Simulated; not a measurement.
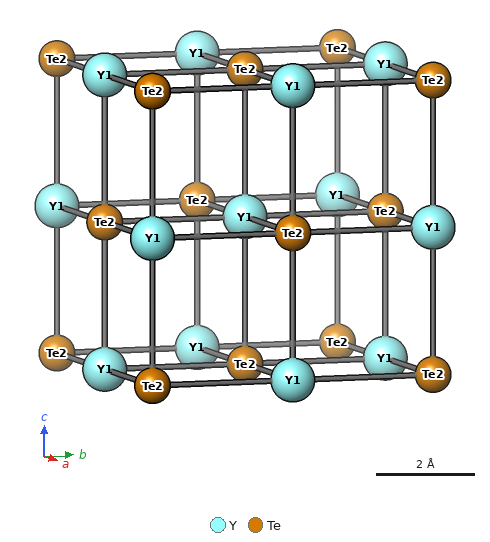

**Figure 1.** The input geometry of the first run (ball-and-stick view of the cell 4 times as large as that of the calculation, set on its symmetry axes, seen slightly off an axis; atoms are numbered from 1 in the order of the input). Near neighbours in the crystal (not all of them lie inside the picture): Y has 6 Te at 3.04 Å; Te has 6 Y at 3.04 Å.

**Two runs on YTe**

System: YTe (Fm-3m, 2 atoms in the cell).
Method of the first run: DFT, PBEsol, PAW with the program's default frozen-core files, scalar-relativistic; relaxation of cell and atoms, no spin polarisation.

The structure derives from an entry of the Crystallography Open Database. Text and figures count atoms from 1; the logs count them from 0 in places.

### Input, the first run
```yaml
crystal:
  lattice:
    - [0.0, 3.04, 3.04]
    - [3.04, 0.0, 3.04]
    - [3.04, 3.04, 0.0]
  atoms:
    - { symbol: "Y", position: [0.5, 0.5, 0.5] }
    - { symbol: Te, position: [0.0, 0.0, 0.0] }
kpoints:
  mp_grid: { grid: [12, 12, 12] }
scf:
  occupations: { method: fermi_dirac, width: 0.08 }
hamiltonian:
  xc: pbesol
  pseudopotentials: { kind: paw }
relax:
  f_tol: 0.002
  max_steps: 80
  cell: {}
output:
  forces: true
  stress: true
```

Launched with:
```bash
dft run input.yaml --threads 1 --pin off --max-ram 2048MiB --backend cpu --events-out ev --progress --plain --runs-dir out
```

Hardware: 1 thread of Intel Xeon (Granite Rapids), 64 GiB of memory available, shared host.

### Output, shortened to warnings, some set-up lines, iterations and results (the first run)
```
Basis set: ecut = 420 eV, 1067 PW (Γ), exchange–correlation on 60×60×60 points (8 copies of the dense FFT grid, shifted against one another)
Symmetry: 48 space group operations
k-points: 72 of 1728
Initial density: superposition of atomic densities (neutral atoms: chi_scale 0, normalization atom), corrected by the library's trained network
[...]
SCF iter   1: F=—  HF=-10699.357654 eV  |F-HF|=—  |Δ(HF+E_count)|=         —  Δρ=2.43e-3  dr2=3.60e-3  ethr=1.77e-3  ⟨swp⟩=6.2  Hψ=15019  notcnv=0  defer=1
SCF iter   2: F=—  HF=-10699.355728 eV  |F-HF|=—  |Δ(HF+E_count)|=   1.93e-3  Δρ=1.59e-3  dr2=1.73e-3  ethr=1.33e-5  ⟨swp⟩=2.0  Hψ=2478  notcnv=0  defer=2
SCF iter   3: F=—  HF=-10699.355393 eV  |F-HF|=—  |Δ(HF+E_count)|=   3.35e-4  Δρ=4.64e-4  dr2=8.49e-5  ethr=6.41e-6  ⟨swp⟩=2.0  Hψ=2402  notcnv=0  defer=2
SCF iter   4: F=—  HF=-10699.355344 eV  |F-HF|=—  |Δ(HF+E_count)|=   4.96e-5  Δρ=3.49e-4  dr2=8.50e-5  ethr=3.15e-7  ⟨swp⟩=2.0  Hψ=2420  notcnv=0  defer=2
SCF iter   5: F=—  HF=-10699.355311 eV  |F-HF|=—  |Δ(HF+E_count)|=   3.30e-5  Δρ=2.13e-4  dr2=2.81e-5  ethr=3.15e-7  ⟨swp⟩=2.0  Hψ=2371  notcnv=0  defer=2
[... 6 lines ...]
SCF iter   2: F=—  HF=-10699.355293 eV  |F-HF|=—  |Δ(HF+E_count)|=   9.96e-8  Δρ=9.07e-7  dr2=5.64e-10  ethr=9.36e-12  ⟨swp⟩=3.3  Hψ=3613  notcnv=0
SCF iter   3: F=—  HF=-10699.355293 eV  |F-HF|=—  |Δ(HF+E_count)|=  2.06e-10  Δρ=3.81e-7  dr2=1.13e-10  ethr=2.09e-12  ⟨swp⟩=2.8  Hψ=2534  notcnv=0
SCF iter   4: F=-10699.355293 eV  HF=-10699.355293 eV  |F-HF|=5.46e-12  |Δ(HF+E_count)|=  4.55e-11  Δρ=7.79e-8  dr2=5.61e-12  ethr=1.00e-12  ⟨swp⟩=5.1  Hψ=6349  notcnv=0
SCF 2 converged in 4 iterations: F = -10699.355293 eV  dr2 = 5.61e-12
relax step   2: F+E_penalty+E_count = -10699.35529327 eV  Δ(F+E_penalty+E_count) = -2.006e-9 eV  max|allowed force component| = 8.684e-29 eV/Å  Δτ_max = 0.0000 Å  P = +0.019 …
basis re-selected at this cell: Δ(F+E_penalty+E_count) = -2.006e-9 eV, ΔP = -0.000 GPa vs the last step (what re-selecting the basis moved, of the pressure what is left beyond the Pulay correction that the steps carried, after the strain that the cell walked since its last selection, with what the …
SCF converged after 4 iterations
Free energy (F): -10699.355293 eV
Harris-Foulkes:  -10699.355293 eV  (|F-HF|=5.46e-12)
Internal energy: -10699.334048 eV  (E = F + TS)
E sigma→0 (E₀):  -10699.344671 eV
Entropy (-TS):   -0.021245 eV (-10.623 meV/atom)
Fermi energy:    12.305531 eV
--- Per-component energies (eV) ---
  E_band       = -327.157931
  E_kinetic    = 489.147526
  E_local      = -1732.799870  (includes V_loc(G=0)·N_el)
  E_nonlocal   = -255.751457
  E_hartree    = 956.878528
  E_xc         = -297.118529
  E_vxc        = -305.162906  (∫ρ·V_xc dr)
  E_paw        = -7359.129070  (= ΣΔE_a)
  E_vpaw       = -436.348189  (= ΣTr[D̂ρ^β])
  E_aug_tail   = -0.000183  (compensation charges beyond the density's cutoff)
  E_ewald      = -2501.084580
  E_core_change = 0.523588  (= ΣΔE_core)
  E_smearing   = -0.021245  (= −TS)
  E_closure    = -0.000000  (closes the sum)
  Σ components = -10699.355293   (vs F -10699.355293, Δ=0.00e0)
--- Forces (eV/Å), atoms counted from 1 ---
  atom   1  Y      0.00000000    -0.00000000     0.00000000
  atom   2  Te     0.00000000    -0.00000000     0.00000000
  max |Σ_I F_I| component: 1.76e-28 eV/Å
--- Stress (GPa, compression-positive) ---
        0.019219       0.000000       0.000000
        0.000000       0.019219      -0.000000
        0.000000      -0.000000       0.019219
  P = ⅓ Tr σ = 0.0192 GPa (0.192 kbar)
--- Relaxed structure (1 steps of the walk, 1 accepted, 1 SCFs on fresh bases) ---
  F+E_penalty+E_count = -10699.35529327 eV   max|allowed force component| = 8.684e-29 eV/Å   (the final SCF, on the basis selected at the relaxed cell)
  cell:  # Å, volume = 56.1889 Å³
    - [0.0, 3.04, 3.04]
    - [3.04, 0.0, 3.04]
    - [3.04, 3.04, 0.0]
  atoms:
    - { symbol: Y, position: [0.49999999999999994, 0.49999999999999994, 0.49999999999999994] }
    - { symbol: Te, position: [0.0, 0.0, 0.0] }
```

For the second run the input was changed thus:
```diff
+basis:
+  ecutrho_ratio: 12
```

Predict how the results change.

The energy doesn't change within 0.01 meV per atom. The number of SCF iterations is the same.

### Output, shortened to warnings, some set-up lines, iterations and results (the second run)
```
Basis set: ecut = 420 eV, 1067 PW (Γ), exchange–correlation on 100×100×100 points (8 copies of the dense FFT grid, shifted against one another)
Symmetry: 48 space group operations
k-points: 72 of 1728
Initial density: superposition of atomic densities (neutral atoms: chi_scale 0, normalization atom), corrected by the library's trained network
[...]
SCF iter   1: F=—  HF=-10699.357655 eV  |F-HF|=—  |Δ(HF+E_count)|=         —  Δρ=2.44e-3  dr2=3.60e-3  ethr=1.77e-3  ⟨swp⟩=6.2  Hψ=15019  notcnv=0  defer=1
SCF iter   2: F=—  HF=-10699.355727 eV  |F-HF|=—  |Δ(HF+E_count)|=   1.93e-3  Δρ=1.59e-3  dr2=1.73e-3  ethr=1.33e-5  ⟨swp⟩=2.0  Hψ=2478  notcnv=0  defer=2
SCF iter   3: F=—  HF=-10699.355393 eV  |F-HF|=—  |Δ(HF+E_count)|=   3.35e-4  Δρ=4.64e-4  dr2=8.49e-5  ethr=6.41e-6  ⟨swp⟩=2.0  Hψ=2402  notcnv=0  defer=2
SCF iter   4: F=—  HF=-10699.355342 eV  |F-HF|=—  |Δ(HF+E_count)|=   5.06e-5  Δρ=3.49e-4  dr2=8.50e-5  ethr=3.14e-7  ⟨swp⟩=2.0  Hψ=2420  notcnv=0  defer=2
SCF iter   5: F=—  HF=-10699.355308 eV  |F-HF|=—  |Δ(HF+E_count)|=   3.39e-5  Δρ=2.13e-4  dr2=2.81e-5  ethr=3.14e-7  ⟨swp⟩=2.0  Hψ=2371  notcnv=0  defer=2
[... 6 lines ...]
SCF iter   2: F=—  HF=-10699.355291 eV  |F-HF|=—  |Δ(HF+E_count)|=   4.49e-7  Δρ=9.06e-7  dr2=5.65e-10  ethr=9.33e-12  ⟨swp⟩=3.3  Hψ=3610  notcnv=0
SCF iter   3: F=—  HF=-10699.355291 eV  |F-HF|=—  |Δ(HF+E_count)|=  2.06e-10  Δρ=3.83e-7  dr2=1.14e-10  ethr=2.09e-12  ⟨swp⟩=2.8  Hψ=2538  notcnv=0
SCF iter   4: F=-10699.355291 eV  HF=-10699.355291 eV  |F-HF|=1.82e-12  |Δ(HF+E_count)|=  4.91e-11  Δρ=7.92e-8  dr2=5.88e-12  ethr=1.00e-12  ⟨swp⟩=5.2  Hψ=6353  notcnv=0
SCF 2 converged in 4 iterations: F = -10699.355291 eV  dr2 = 5.88e-12
relax step   2: F+E_penalty+E_count = -10699.35529093 eV  Δ(F+E_penalty+E_count) = -1.639e-9 eV  max|allowed force component| = 6.285e-29 eV/Å  Δτ_max = 0.0000 Å  P = +0.019 …
basis re-selected at this cell: Δ(F+E_penalty+E_count) = -1.639e-9 eV, ΔP = -0.000 GPa vs the last step (what re-selecting the basis moved, of the pressure what is left beyond the Pulay correction that the steps carried, after the strain that the cell walked since its last selection, with what the …
SCF converged after 4 iterations
Free energy (F): -10699.355291 eV
Harris-Foulkes:  -10699.355291 eV  (|F-HF|=1.82e-12)
Internal energy: -10699.334046 eV  (E = F + TS)
E sigma→0 (E₀):  -10699.344668 eV
Entropy (-TS):   -0.021245 eV (-10.623 meV/atom)
Fermi energy:    12.305531 eV
--- Per-component energies (eV) ---
  E_band       = -327.157925
  E_kinetic    = 489.147526
  E_local      = -1732.800049  (includes V_loc(G=0)·N_el)
  E_nonlocal   = -255.751457
  E_hartree    = 956.878527
  E_xc         = -297.118529
  E_vxc        = -305.162906  (∫ρ·V_xc dr)
  E_paw        = -7359.129070  (= ΣΔE_a)
  E_vpaw       = -436.348189  (= ΣTr[D̂ρ^β])
  E_aug_tail   = -0.000001  (compensation charges beyond the density's cutoff)
  E_ewald      = -2501.084580
  E_core_change = 0.523588  (= ΣΔE_core)
  E_smearing   = -0.021245  (= −TS)
  E_closure    = -0.000000  (closes the sum)
  Σ components = -10699.355291   (vs F -10699.355291, Δ=0.00e0)
--- Forces (eV/Å), atoms counted from 1 ---
  atom   1  Y      0.00000000    -0.00000000     0.00000000
  atom   2  Te    -0.00000000    -0.00000000    -0.00000000
  max |Σ_I F_I| component: 1.10e-28 eV/Å
--- Stress (GPa, compression-positive) ---
        0.019218       0.000000       0.000000
        0.000000       0.019218       0.000000
        0.000000       0.000000       0.019218
  P = ⅓ Tr σ = 0.0192 GPa (0.192 kbar)
--- Relaxed structure (1 steps of the walk, 1 accepted, 1 SCFs on fresh bases) ---
  F+E_penalty+E_count = -10699.35529093 eV   max|allowed force component| = 6.285e-29 eV/Å   (the final SCF, on the basis selected at the relaxed cell)
  cell:  # Å, volume = 56.1889 Å³
    - [0.0, 3.04, 3.04]
    - [3.04, 0.0, 3.04]
    - [3.04, 3.04, 0.0]
  atoms:
    - { symbol: Y, position: [0.49999999999999994, 0.49999999999999994, 0.49999999999999994] }
    - { symbol: Te, position: [0.0, 0.0, 0.0] }
```

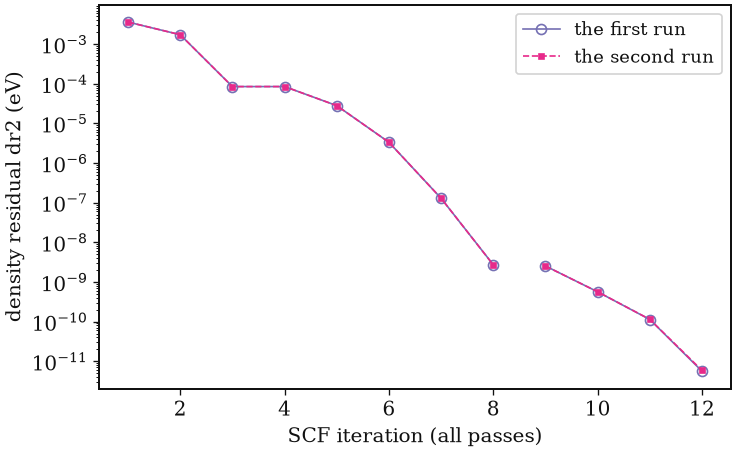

**Figure 2.** Convergence of the two runs: density residual dr2 against the SCF iteration. A break in a curve parts two SCF passes. The first run takes 12 iterations in all, and the second run takes 12.

### The two runs side by side

```csv
quantity,the first run,the second run
outcome,converged,converged
free energy per atom (eV),−5349.6776,−5349.6776
"energy per atom, smearing taken to zero (eV)",−5349.6723,−5349.6723
pressure (GPa),0.02,0.02
largest force (eV/Å),0.000,0.000
SCF iterations,12,12
irreducible k-points,72,72
wall time (shared host),4.1 s,4.9 s
```
